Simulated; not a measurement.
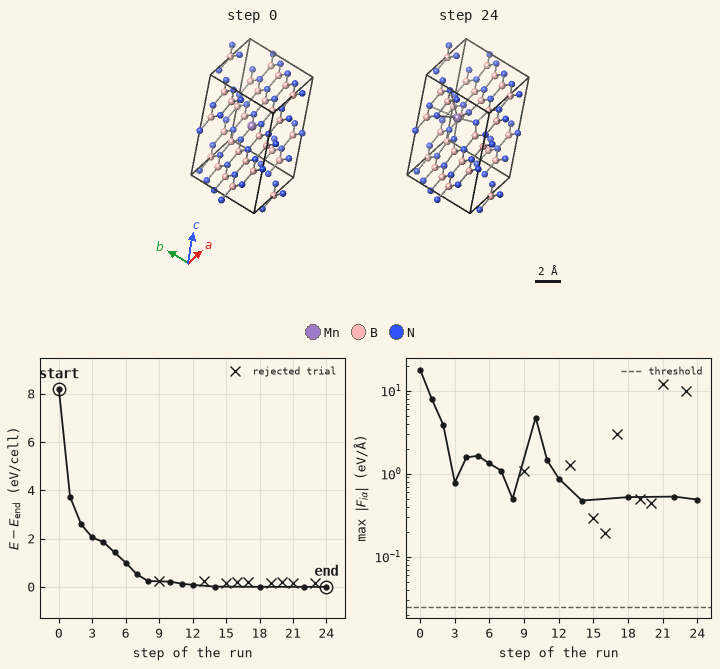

First and last geometry of a relaxation of a defect cell of composition MnB$_{23}$N$_{24}$, with the history of the run. Style: ball-and-stick. Shown: the cell of the calculation (origin shifted), from a free direction.

Case: Mn on a B site (a), charge +0, atoms relaxed at the host's cell.

Theory: DFT PBE+D3(BJ), scalar-relativistic, plane waves, PAW. Set-up: plane-wave cutoff 420 eV; k-point mesh 2 × 2 × 2; occupations gaussian; smearing width 0.01 eV; mesh shifted by (0.5, 0.5, 0.5); collinear spin; atoms relaxed in a fixed cell; force threshold 0.025 eV/Å; at most 45 steps.

### Did the run converge, and what did it change?

The run was cut off at its time limit before the relaxation converged, so the last structure is only a point on the way. After 15 accepted moves (24 points after the start) the energy has fallen by 8.180 eV per cell of the calculation. The largest force component goes from 18 to 0.49 eV/Å. The line search rejected the trial steps at points 9, 13, 15, 16, 17, 19, 20, 21 and more of the run, counted from 0. The atom that moves furthest is the Mn atom (1.16 Å along [−3 2 2]). Largest moves by element: Mn 1.16 Å, N 0.23 Å, B 0.12 Å. The cell doesn't change. Among the contacts that change: Mn–N 3.601 → 2.525 Å, Mn–N 1.447 → 1.831 Å, B–N 1.447 → 1.422 Å, B–N 1.447 → 1.457 Å. New near contacts form: Mn–N (3.60 → 2.52 Å), Mn–N (3.60 → 2.54 Å). Bond angles that change, for instance: N–Mn–N 120.0° → 94.3°, N–Mn–N 120.0° → 94.6°, B–N–B 120.0° → 124.7°. The run took 14 min on 4 threads of Arm Neoverse V1 (shared host), peak memory 1.7 GiB.

Limits of the set-up: the periodic images lie only 7.9 Å apart, so the values are limited by the cell's size.
